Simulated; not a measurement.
**Mending a single-point calculation on CsPbF3**

System: CsPbF3 (Pm-3m, 5 atoms in the cell).
Method of run 1: DFT, PBE, plane waves, PAW, no spin polarisation.

The structure derives from an entry of the Crystallography Open Database. Some settings of this run were made unusual or wrong on purpose. Text and figures count atoms from 1; the logs count them from 0 in places.

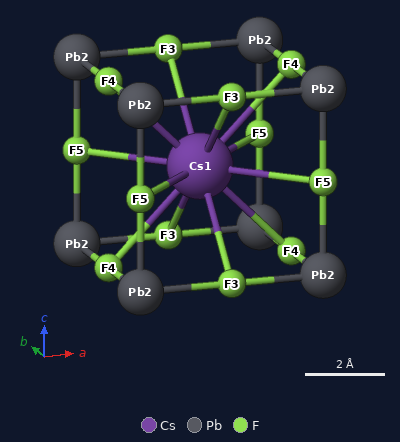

**Figure 1.** The input geometry (ball-and-stick view of the cell of the calculation, seen slightly off an axis; atoms are numbered from 1 in the order of the input).

### Input, run 1
```yaml
crystal:
  lattice:
    - [4.9053886239, 0.0, 0.0]
    - [0.0, 4.9053886239, 0.0]
    - [0.0, 0.0, 4.9053886239]
  atoms:
    - { symbol: Cs, position: [0.5, 0.5, 0.5] }
    - { symbol: Pb, position: [0.0, 0.0, 0.0] }
    - { symbol: F, position: [0.5, 0.0, 0.0] }
    - { symbol: F, position: [0.0, 0.5, 0.0] }
    - { symbol: F, position: [0.0, 0.0, 0.5] }
basis:
  ecutwfc: 420
kpoints:
  mp_grid: { grid: [1, 1, 1] }
hamiltonian:
  xc: pbe
scf:
  occupations: { method: gaussian, width: 0.02 }
  max_iter: 100
output:
  forces: true
  eigenvalues: true
  stress: true
```

Launched with:
```bash
dft run input.yaml --threads 1 --pin off --max-ram 2560MiB --backend cpu --events-out ev --progress --plain --runs-dir out
```

Hardware: 1 thread of Intel Xeon (Emerald Rapids), 16 GiB of memory available, shared host.

### Output, shortened to warnings, some set-up lines, iterations and results (run 1)
```
Basis set: ecut = 420 eV, 2325 PW (Γ), exchange–correlation on 72×72×72 points (8 copies of the dense FFT grid, shifted against one another)
Symmetry: 48 space group operations
k-points: 1
Initial density: superposition of atomic densities (neutral atoms: chi_scale 0, normalization atom), corrected by the library's trained network
[...]
SCF iter   1: F=—  HF=-20009.474070 eV  |F-HF|=—  |Δ(HF+E_count)|=         —  Δρ=2.08e-2  dr2=2.17e-1  ethr=1.77e-3  ⟨swp⟩=5.0  Hψ=116  notcnv=0
SCF iter   2: F=—  HF=-20009.435979 eV  |F-HF|=—  |Δ(HF+E_count)|=   3.81e-2  Δρ=8.94e-3  dr2=3.72e-2  ethr=4.94e-4  ⟨swp⟩=2.0  Hψ=45  notcnv=0  defer=1
SCF iter   3: F=—  HF=-20009.432022 eV  |F-HF|=—  |Δ(HF+E_count)|=   3.96e-3  Δρ=3.94e-3  dr2=1.14e-2  ethr=8.45e-5  ⟨swp⟩=2.0  Hψ=38  notcnv=0
SCF iter   4: F=—  HF=-20009.430329 eV  |F-HF|=—  |Δ(HF+E_count)|=   1.69e-3  Δρ=6.10e-4  dr2=6.59e-4  ethr=2.58e-5  ⟨swp⟩=3.0  Hψ=45  notcnv=0
SCF iter   5: F=—  HF=-20009.430045 eV  |F-HF|=—  |Δ(HF+E_count)|=   2.84e-4  Δρ=1.26e-4  dr2=1.58e-5  ethr=1.50e-6  ⟨swp⟩=3.0  Hψ=47  notcnv=0
SCF iter   6: F=—  HF=-20009.429838 eV  |F-HF|=—  |Δ(HF+E_count)|=   2.07e-4  Δρ=2.50e-5  dr2=8.25e-7  ethr=3.58e-8  ⟨swp⟩=2.0  Hψ=44  notcnv=0
SCF iter   7: F=-20009.429838 eV  HF=-20009.429838 eV  |F-HF|=1.91e-8  |Δ(HF+E_count)|=   7.24e-8  Δρ=8.46e-6  dr2=7.73e-8  ethr=2.27e-10  ⟨swp⟩=7.0  Hψ=143  notcnv=0
SCF 1 converged in 7 iterations: F = -20009.429838 eV  dr2 = 7.73e-8
SCF converged after 7 iterations
Free energy (F): -20009.429838 eV
Harris-Foulkes:  -20009.429838 eV  (|F-HF|=1.91e-8)
Internal energy: -20009.429838 eV  (E = F + TS)
E sigma→0 (E₀):  -20009.429838 eV
Fermi energy:    5.493531 eV
--- Per-component energies (eV) ---
  E_band       = -245.182442
  E_kinetic    = 1046.253619
  E_local      = -3680.461233  (includes V_loc(G=0)·N_el)
  E_nonlocal   = 596.830570
  E_hartree    = 1453.819514
  E_xc         = -637.416483
  E_vxc        = -569.080958  (∫ρ·V_xc dr)
  E_paw        = -16068.796280  (= ΣΔE_a)
  E_vpaw       = -546.380303  (= ΣTr[D̂ρ^β])
  E_aug_tail   = 0.006137  (compensation charges beyond the density's cutoff)
  E_ewald      = -2719.665682
  E_smearing   = -0.000000  (= −TS)
  E_closure    = -0.000000  (closes the sum)
  Σ components = -20009.429838   (vs F -20009.429838, Δ=0.00e0)
--- Forces (eV/Å), atoms counted from 1 ---
  atom   1  Cs     0.00000000     0.00000000    -0.00000000
  atom   2  Pb     0.00000000    -0.00000000    -0.00000000
  atom   3  F      0.00000000    -0.00000000     0.00000000
  atom   4  F      0.00000000     0.00000000    -0.00000000
  atom   5  F      0.00000000    -0.00000000     0.00000000
  max |Σ_I F_I| component: 6.15e-23 eV/Å
--- Stress (GPa, compression-positive) ---
       -4.279615      -0.000000       0.000000
       -0.000000      -4.279615       0.000000
        0.000000       0.000000      -4.279615
  P = ⅓ Tr σ = -4.2796 GPa (-42.796 kbar)
```

### What went wrong, and how is the input to be mended?

A setting was made wrong on purpose: one k-point for a small cell (`kpoints.mp_grid.grid`). One point cannot sample the zone of a small cell. The run converged all the same; its numbers are those of the faulty input and shouldn't be used.

A run of the same system that converges differs from this input as follows (lines with − go, lines with + come):
```diff
-  mp_grid: { grid: [1, 1, 1] }
+  mp_grid: { grid: [6, 6, 6] }
-  max_iter: 100
```

### Output, shortened to warnings, some set-up lines, iterations and results (run 2)
```
Basis set: ecut = 420 eV, 2325 PW (Γ), exchange–correlation on 72×72×72 points (8 copies of the dense FFT grid, shifted against one another)
Symmetry: 48 space group operations
k-points: 20 of 216
Initial density: superposition of atomic densities (neutral atoms: chi_scale 0, normalization atom), corrected by the library's trained network
[...]
SCF iter   1: F=—  HF=-20006.501192 eV  |F-HF|=—  |Δ(HF+E_count)|=         —  Δρ=8.91e-4  dr2=6.25e-4  ethr=1.77e-3  ⟨swp⟩=7.3  Hψ=2489  notcnv=0
SCF iter   2: F=—  HF=-20006.503166 eV  |F-HF|=—  |Δ(HF+E_count)|=   1.97e-3  Δρ=6.08e-4  dr2=1.99e-4  ethr=1.42e-6  ⟨swp⟩=3.0  Hψ=1505  notcnv=0  defer=14
SCF iter   3: F=—  HF=-20006.503180 eV  |F-HF|=—  |Δ(HF+E_count)|=   1.37e-5  Δρ=2.50e-4  dr2=3.78e-5  ethr=4.52e-7  ⟨swp⟩=2.0  Hψ=677  notcnv=0  defer=14
SCF iter   4: F=—  HF=-20006.503026 eV  |F-HF|=—  |Δ(HF+E_count)|=   1.54e-4  Δρ=1.18e-4  dr2=8.48e-6  ethr=8.60e-8  ⟨swp⟩=2.0  Hψ=956  notcnv=0  defer=14
SCF iter   5: F=—  HF=-20006.503025 eV  |F-HF|=—  |Δ(HF+E_count)|=   1.57e-6  Δρ=1.21e-5  dr2=1.60e-7  ethr=1.93e-8  ⟨swp⟩=2.0  Hψ=822  notcnv=0  defer=14
SCF iter   6: F=-20006.503025 eV  HF=-20006.503025 eV  |F-HF|=3.95e-9  |Δ(HF+E_count)|=   4.85e-8  Δρ=2.07e-6  dr2=9.37e-9  ethr=2.27e-10  ⟨swp⟩=8.7  Hψ=2459  notcnv=0
SCF 1 converged in 6 iterations: F = -20006.503025 eV  dr2 = 9.37e-9
SCF converged after 6 iterations
Free energy (F): -20006.503025 eV
Harris-Foulkes:  -20006.503025 eV  (|F-HF|=3.95e-9)
Internal energy: -20006.503025 eV  (E = F + TS)
E sigma→0 (E₀):  -20006.503025 eV
Fermi energy:    6.242983 eV
--- Per-component energies (eV) ---
  E_band       = -241.533126
  E_kinetic    = 1046.753583
  E_local      = -3681.565137  (includes V_loc(G=0)·N_el)
  E_nonlocal   = 600.318765
  E_hartree    = 1453.334138
  E_xc         = -636.485328
  E_vxc        = -567.736319  (∫ρ·V_xc dr)
  E_paw        = -16069.199569  (= ΣΔE_a)
  E_vpaw       = -545.981074  (= ΣTr[D̂ρ^β])
  E_aug_tail   = 0.006205  (compensation charges beyond the density's cutoff)
  E_ewald      = -2719.665682
  E_smearing   = -0.000000  (= −TS)
  E_closure    = -0.000000  (closes the sum)
  Σ components = -20006.503025   (vs F -20006.503025, Δ=0.00e0)
--- Forces (eV/Å), atoms counted from 1 ---
  atom   1  Cs     0.00000000    -0.00000000     0.00000000
  atom   2  Pb    -0.00000000    -0.00000000    -0.00000000
  atom   3  F      0.00000000    -0.00000000     0.00000000
  atom   4  F      0.00000000     0.00000000     0.00000000
  atom   5  F      0.00000000     0.00000000     0.00000000
  max |Σ_I F_I| component: 4.52e-29 eV/Å
--- Stress (GPa, compression-positive) ---
        0.016502       0.000000       0.000000
       -0.000000       0.016502       0.000000
        0.000000       0.000000       0.016502
  P = ⅓ Tr σ = 0.0165 GPa (0.165 kbar)
```

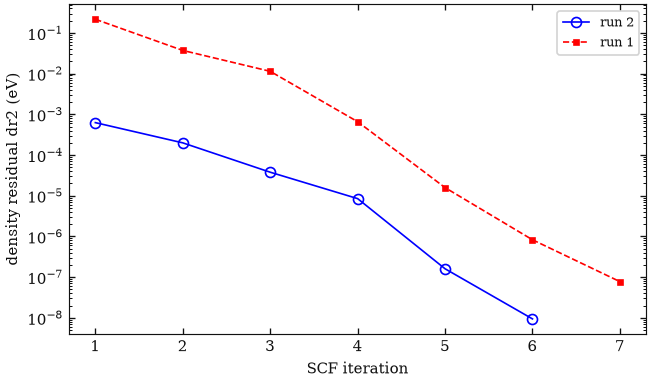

**Figure 2.** Convergence of the two runs: density residual dr2 against the SCF iteration. Run 2 takes 6 iterations in all, and run 1 takes 7.

### The two runs side by side

| quantity | run 1 | run 2 |
| --- | --- | --- |
| outcome | converged | converged |
| free energy per atom (eV) | −4001.8860 | −4001.3006 |
| gap on the mesh (eV) | 7.98 | 2.96 |
| pressure (GPa) | −4.28 | 0.02 |
| largest force (eV/Å) | 0.000 | 0.000 |
| SCF iterations | 7 | 6 |
| irreducible k-points | 1 | 20 |
| plane waves at Γ | 2325 | 2325 |
| wall time (shared host) | 0.61 s | 2.2 s |

The free energy of run 2 is 585.4 meV per atom higher, which comes mainly from the change of mesh; a solver setting shouldn't move a converged energy. The gap on the mesh goes from 7.98 to 2.96 eV. The pressure goes from −4.28 to 0.02 GPa. The SCF takes 6 iterations against 7. The irreducible k-points go from 1 to 20.

Notes on run 2: Spin–orbit coupling is left out, which matters for Pb.
